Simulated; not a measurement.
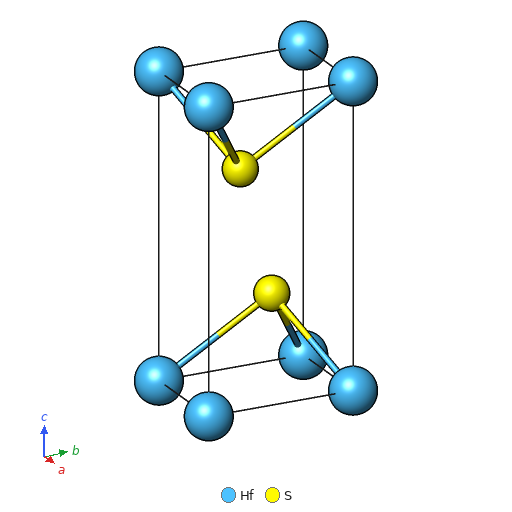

System: HfS₂, space group P-3m1 (No. 164). The picture shows the conventional cell.

Input of the run:
```
crystal:
  lattice:
    - [3.5294589762, 0.0, 0.0]
    - [-1.7647294881, 3.056601135, 0.0]
    - [0.0, 0.0, 5.5064789931]
  atoms:
    - { symbol: Hf, position: [0.0, 0.0, 0.0] }
    - { symbol: S, position: [0.6666666667, 0.3333333333, 0.7341294374] }
    - { symbol: S, position: [0.3333333333, 0.6666666667, 0.2658705626] }
basis:
  ecutwfc: 420
kpoints:
  mp_grid: { grid: [12, 12, 8] }
hamiltonian:
  xc: pbesol
scf:
  occupations: { method: fixed }
output:
  eigenvalues: true
phonons:
  method: dfpt
  dielectric: true
  rigid_motions: translations
  eigenvectors: true
```

Command:
```bash
dft run input.yaml --threads 1 --pin off --max-ram 3072MiB --backend cpu --events-out ev --progress --plain --runs-dir out
```

Method: infrared-active and silent optical phonons at the zone centre of an insulator with atoms at rest in the given cell, intensity summed over the level, zero macroscopic field, imaginary frequencies are negative; PAW. Level: PBEsol, no spin polarisation.

- wave cutoff: 420 eV
- k mesh: 12×12×8
- occupations: fixed
- pressure: 4 GPa

Describe the result: the infrared spectrum of the zone-centre phonons.

The strongest infrared line is at 162.9 cm⁻¹, and no other reaches 6 % of it.

| frequency (cm⁻¹) | degeneracy | infrared ((D/Å)²/amu) |
| --- | --- | --- |
| 162.9 | 2 | 45.2 |
| 266.0 | 2 | 0 |
| 315.7 | 1 | 2.67 |
| 346.7 | 1 | 0 |

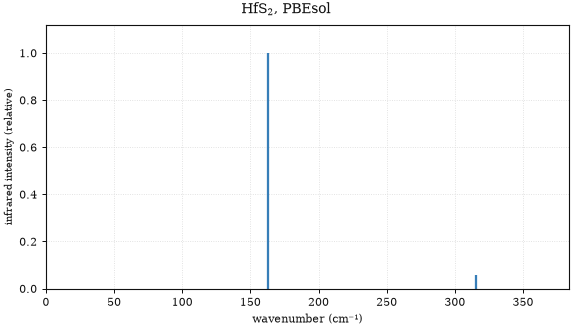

The spectrum is scaled to its strongest line. These are zero-field (TO) frequencies; inactive modes don't show.

Limits of the calculation: a crossing between the sampled k points may be missed.

Run time: the PBEsol phonon run behind this took 9 min of wall time on one thread of Arm Neoverse V2, with a peak memory of 2.8 GiB. The host was shared, so the time is rough. The program was a development build.
